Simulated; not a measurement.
## Field-gradient calculation, with input and output: NbRu

- system: NbRu (P4/mmm, 2 atoms in the cell)
- method: DFT, PBEsol, PAW with the program's default frozen-core files, scalar-relativistic, no spin polarisation

The structure derives from an entry of the Crystallography Open Database. It belongs to a series of runs on one base structure; here: equal xx and yy strain of -2 %, PAW files. Figures and captions count atoms from 1; the log counts them from 0 in places.

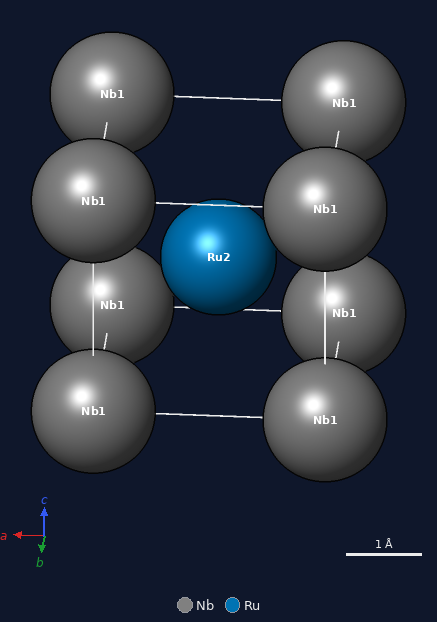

Figure 1. The input geometry (spheres-only view of the cell of the calculation, seen at an oblique angle; atoms are numbered from 1 in the order of the input).

Summary:

```tsv
quantity	value
outcome	converged
space group (tolerance 0.01 Å)	P4/mmm (123)
electrons treated	29
free energy	−10312.2607 eV
Fermi energy	21.362 eV
pressure	−0.58 GPa
field gradient V_zz (10²¹ V/m²)	Nb −0.20, Ru 0.72
largest force (length of the vector)	under 0.001 eV/Å
hardware	1 thread of Intel Xeon (Granite Rapids), 64 GiB of memory available, shared host
wall time	3.9 s
peak memory	0.48 GiB
```

The program warns: the field gradients leave out spin–orbit coupling.

The input:
```yaml
crystal:
  lattice:
    - [3.12032, 0.0, 0.0]
    - [0.0, 3.12032, 0.0]
    - [0.0, 0.0, 3.184]
  atoms:
    - { symbol: Nb, position: [0.0, 0.0, 0.0] }
    - { symbol: Ru, position: [0.5, 0.5, 0.5] }
kpoints:
  mp_grid: { grid: [11, 11, 11] }
scf:
  occupations: { method: fermi_dirac, width: 0.03 }
hamiltonian:
  xc: pbesol
  pseudopotentials: { kind: paw }
output:
  forces: true
  stress: true
  eigenvalues: true
  efg: { contact_densities: true }
  write_density: true
  write_potential: true
  elf: true
  volumetric_format: npy
```

Run as:
```bash
dft run input.yaml --threads 1 --pin off --max-ram 3072MiB --backend cpu --events-out ev --progress --plain --runs-dir out
```

What the program printed:
```
Nb, Ru: output.efg is read without spin–orbit coupling, which moves field gradients at and beside such atoms by some per cent and up to a factor of two; PAW files take it under magnetization.noncollinear and magnetization.spin_orbit
Engine: dft, x86_64-unknown-linux-gnu
Pseudopotentials: kind: paw
Pseudopotential: Nb, paw, valence charge 13, recommended cutoff 420 eV (normal), Nb.paw
Pseudopotential: Ru, paw, valence charge 16, recommended cutoff 420 eV (normal), Ru.paw
Functional definition: PBEsol
  exchange = pbesol_x
  correlation = pbesol_c
Crystal: 2 atoms, lattice volume = 31.001 Å³
Basis set: ecut = 420 eV, 619 PW (Γ), exchange–correlation on 48×48×48 points (8 copies of the dense FFT grid, shifted against one another)
Bands: 19, of which v1, the nominal top of the filled ones, is band 15 counted from 1 (14 counted from 0)
Symmetry: 16 space group operations
Space group: P4/mmm (ITA 123), of the structure as read, at distance tolerance 3.1e-5 Å
k-points: 126 of 1331
Non-local potential: Nb, projectors of the file, l = 0: 3, l = 1: 2, l = 2: 2, l = 3: 1
Non-local potential: Ru, projectors of the file, l = 0: 3, l = 1: 2, l = 2: 2, l = 3: 1
PAW form: soft (Blöchl's): semilocal exchange-correlation on the pseudo side does not see the compensation charge
PAW frozen core: Nb, regenerated for the run's functional, and the local potential with it (the file was generated under x = pbe(κ = 0.804, μ = 0.2195149727645171), c = pbe(β = 0.06672455060314922))
PAW frozen core: Ru, regenerated for the run's functional, and the local potential with it (the file was generated under x = pbe(κ = 0.804, μ = 0.2195149727645171), c = pbe(β = 0.06672455060314922))
PAW one-centre angular grid: Nb, 590 points (default); XC on 64 Gauss nodes
PAW one-centre angular grid: Ru, 590 points (default); XC on 64 Gauss nodes
Initial density: superposition of atomic densities (neutral atoms: chi_scale 0, normalization atom), corrected by the library's trained network
Initial wavefunctions: pseudopotential atomic-orbital guess
Functional: x = pbesol(κ = 0.804, μ = 0.12345679012345678), c = pbesol(β = 0.046)
SCF iter   1: F=—  HF=-10312.264691 eV  |F-HF|=—  |Δ(HF+E_count)|=         —  Δρ=9.34e-3  dr2=3.09e-2  ethr=1.77e-3  ⟨swp⟩=5.5  Hψ=9942  notcnv=0
preconditioner: auto → none  [metal: Δε(μ)=0.020 eV  Ē_g=5.194 eV  σ=0.030 eV  W_gap=0.17  n_scr=6 (ndim 8)  ℏωp=24.0 eV  f_vac=0.000  D(μ)=2.88/eV (n_scr^D=32)  sad-step TF]
SCF iter   2: F=—  HF=-10312.262051 eV  |F-HF|=—  |Δ(HF+E_count)|=   2.64e-3  Δρ=5.03e-3  dr2=1.01e-2  ethr=1.07e-4  ⟨swp⟩=2.0  Hψ=4285  notcnv=0  defer=2
SCF iter   3: F=—  HF=-10312.260688 eV  |F-HF|=—  |Δ(HF+E_count)|=   1.36e-3  Δρ=5.82e-4  dr2=1.07e-4  ethr=3.47e-5  ⟨swp⟩=2.9  Hψ=4056  notcnv=0  defer=2
SCF iter   4: F=—  HF=-10312.260683 eV  |F-HF|=—  |Δ(HF+E_count)|=   4.92e-6  Δρ=1.19e-4  dr2=2.66e-6  ethr=3.68e-7  ⟨swp⟩=2.1  Hψ=3568  notcnv=0  defer=2
SCF iter   5: F=—  HF=-10312.260683 eV  |F-HF|=—  |Δ(HF+E_count)|=   2.20e-7  Δρ=1.46e-5  dr2=5.57e-8  ethr=9.16e-9  ⟨swp⟩=2.4  Hψ=4059  notcnv=0  defer=2
SCF iter   6: F=-10312.260683 eV  HF=-10312.260683 eV  |F-HF|=4.29e-9  |Δ(HF+E_count)|=   7.65e-9  Δρ=5.31e-6  dr2=5.74e-9  ethr=1.92e-10  ⟨swp⟩=5.1  Hψ=14021  notcnv=0
SCF 1 converged in 6 iterations: F = -10312.260683 eV  dr2 = 5.74e-9
  greatest PAW one-centre occupation: 0.999 electrons in one spin orbital (limit 2), on the Ru atom at site 1 (counted from 0), in its partial waves of l = 0
SCF converged after 6 iterations
Free energy (F): -10312.260683 eV
Harris-Foulkes:  -10312.260683 eV  (|F-HF|=4.29e-9)
Internal energy: -10312.251863 eV  (E = F + TS)
E sigma→0 (E₀):  -10312.256273 eV
Entropy (-TS):   -0.008820 eV (-4.410 meV/atom)
Fermi energy:    21.361705 eV
--- Per-component energies (eV) ---
  E_band       = -129.207570
  E_kinetic    = 911.046941
  E_local      = -2036.219846  (includes V_loc(G=0)·N_el)
  E_nonlocal   = 465.782590
  E_hartree    = 657.041245
  E_xc         = -364.722468
  E_vxc        = -452.165006  (∫ρ·V_xc dr)
  E_paw        = -6417.353127  (= ΣΔE_a)
  E_vpaw       = -331.735075  (= ΣTr[D̂ρ^β])
  E_aug_tail   = -0.000193  (compensation charges beyond the density's cutoff)
  E_ewald      = -3528.269007
  E_core_change = 0.442005  (= ΣΔE_core)
  E_smearing   = -0.008820  (= −TS)
  E_closure    = 0.000000  (closes the sum)
  Σ components = -10312.260683   (vs F -10312.260683, Δ=0.00e0)
--- Forces (eV/Å), atoms counted from 1 ---
  atom   1  Nb    -0.00000000     0.00000000     0.00000000
  atom   2  Ru     0.00000000     0.00000000     0.00000000
  max |Σ_I F_I| component: 6.31e-30 eV/Å
--- Stress (GPa, compression-positive) ---
       -1.407211       0.000000       0.000000
        0.000000      -1.407211       0.000000
        0.000000       0.000000       1.064910
  P = ⅓ Tr σ = -0.5832 GPa (-5.832 kbar)
--- PAW observables at the nuclei: V_zz in 10²¹ V/m², potentials from the cell's mean, atoms counted from 1 ---
  atom   1  Nb V_zz =    -0.197428   η = 0.0000   by run symmetry: allowed
            electrostatic potential = -6147.522119 V   contact ρ = 540053.083167 e/Å³
  atom   2  Ru V_zz =    +0.718516   η = 0.0000   by run symmetry: allowed
            electrostatic potential = -6803.088093 V   contact ρ = 718384.946491 e/Å³
--- Band table (eV; the first three rows and the last of 126) ---
  k-point 0: bands = ["-51.7125", "-34.0667", "-21.7163", "-21.7066", "-21.7066", "-9.9857", "-9.9541", "-9.9541", "13.6217", "15.3704", "15.4087", "18.9222", "18.9222", "19.1045", "22.0768", "22.3559", "24.9145", "24.9558", "24.9558"]
  k-point 1: bands = ["-51.7119", "-34.0650", "-21.7228", "-21.7053", "-21.7053", "-10.0190", "-9.9541", "-9.9541", "13.7998", "15.4968", "15.5140", "18.9188", "18.9188", "19.1629", "21.8698", "22.4153", "24.4861", "24.4861", "24.7943"]
  k-point 2: bands = ["-51.7104", "-34.0602", "-21.7401", "-21.7020", "-21.7020", "-10.1076", "-9.9540", "-9.9540", "14.3097", "15.7577", "15.9104", "18.9213", "18.9213", "19.3304", "21.3054", "22.5654", "23.5171", "23.5171", "24.4649"]
  k-point 125: bands = ["-51.6882", "-33.9631", "-21.8057", "-21.8051", "-21.7874", "-10.3387", "-10.3363", "-10.2904", "17.4961", "17.7124", "17.7569", "18.3710", "18.4769", "18.5643", "21.1827", "21.2974", "24.6794", "24.8448", "28.8346"]
```

File rho_z.tsv:
```
# z_ang	rho[e/angstrom^3]
# format = dft-planar-average/11
# lattice	3.120320000	0.000000000	0.000000000
# lattice	0.000000000	3.120320000	0.000000000
# lattice	0.000000000	0.000000000	3.184000000
# sites	2
# site	41	0.000000000	0.000000000	0.000000000
# site	44	1.560160000	1.560160000	1.592000000
0.000000	1.058007e0
0.132667	1.038047e0
0.265333	9.691608e-1
0.398000	8.457949e-1
0.530667	6.963607e-1
0.663333	5.761204e-1
0.796000	5.419933e-1
0.928667	6.285226e-1
1.061333	8.255582e-1
1.194000	1.077786e0
1.326667	1.304969e0
1.459333	1.446507e0
1.592000	1.491467e0
1.724667	1.446507e0
1.857333	1.304969e0
1.990000	1.077786e0
2.122667	8.255582e-1
2.255333	6.285226e-1
2.388000	5.419933e-1
2.520667	5.761204e-1
2.653333	6.963607e-1
2.786000	8.457949e-1
2.918667	9.691608e-1
3.051333	1.038047e0
```

File v_z.tsv:
```
# z_ang	v_es[eV]	v_tot[eV]
# format = dft-planar-average/11
# xc	pbesol
# density_cutoff_ev	1680
# datasets	Nb=:simpson_from_first_knot:soft:shift=-741135	Ru=:simpson_from_first_knot:soft:shift=-789949
# lattice	3.120320000	0.000000000	0.000000000
# lattice	0.000000000	3.120320000	0.000000000
# lattice	0.000000000	0.000000000	3.184000000
# sites	2
# site	41	0.000000000	0.000000000	0.000000000
# site	44	1.560160000	1.560160000	1.592000000
0.000000	3.640551e0	-1.017076e1
0.132667	4.148257e0	-9.604668e0
0.265333	5.572287e0	-7.998198e0
0.398000	7.644853e0	-5.618875e0
0.530667	9.959866e0	-2.935752e0
0.663333	1.194541e1	-6.667525e-1
0.796000	1.281557e1	2.718173e-1
0.928667	1.213449e1	-5.893050e-1
1.061333	1.016657e1	-2.939831e0
1.194000	7.608749e0	-5.946174e0
1.326667	5.191605e0	-8.714204e0
1.459333	3.467265e0	-1.063548e1
1.592000	2.840247e0	-1.132487e1
1.724667	3.467265e0	-1.063548e1
1.857333	5.191605e0	-8.714204e0
1.990000	7.608749e0	-5.946174e0
2.122667	1.016657e1	-2.939831e0
2.255333	1.213449e1	-5.893050e-1
2.388000	1.281557e1	2.718173e-1
2.520667	1.194541e1	-6.667525e-1
2.653333	9.959866e0	-2.935752e0
2.786000	7.644853e0	-5.618875e0
2.918667	5.572287e0	-7.998198e0
3.051333	4.148257e0	-9.604668e0
```

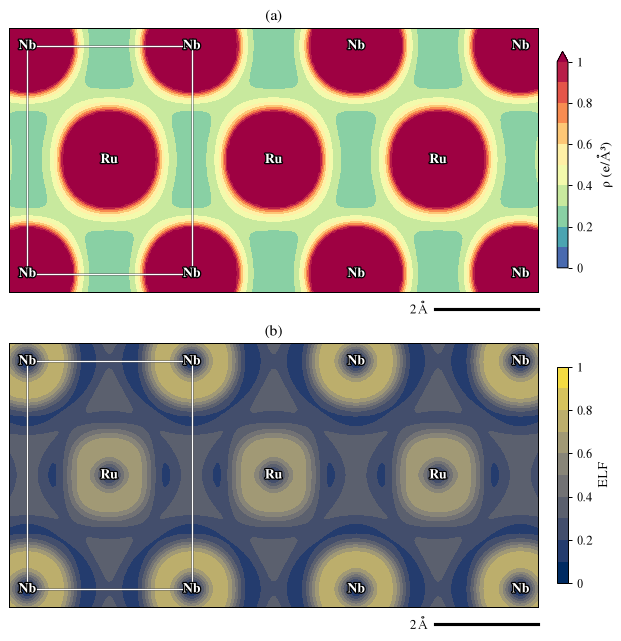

Figure 2. (a) valence charge density (pseudo); (b) ELF on the (110) plane of the conventional cell. The section cuts through Nb and Ru sites. Nb–Ru (2.72 Å): the density is about 0.36 e/Å³ at the midpoint; the ELF is about 0.25 at the midpoint (no shared electron pair). Away from the nuclei the density in this plane falls to 0.22 e/Å³ at its lowest. The strong features right at Nb and Ru lie inside the PAW spheres (semicore, d or f shells) and say nothing about bonding. In a PAW calculation such maps are meaningful between the atoms, not at the nuclei.

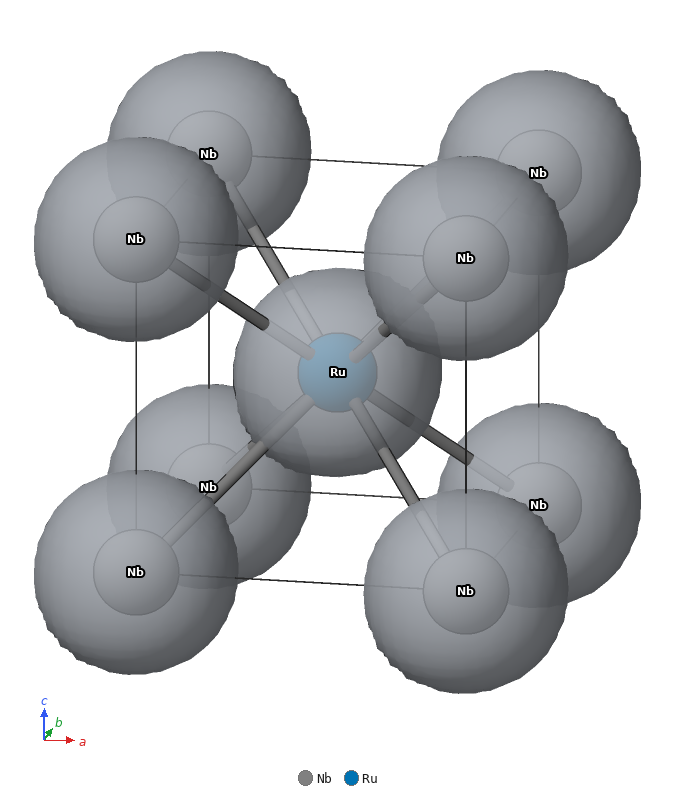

Figure 3. Isosurface of the valence charge density (pseudo) at 0.8 e/Å³ (grey), seen slightly off an axis. Sticks mark near contacts. The outline is the cell set on symmetry axes. At this value the density breaks into separate islands; it holds about 70 % of the electrons treated as valence (semicore included). It is pinched off along the Nb–Ru (2.72 Å) contacts. On the grid the lowest density along these lines, outside the cores, is 0.36 e/Å³ (Nb–Ru, 2.72 Å).
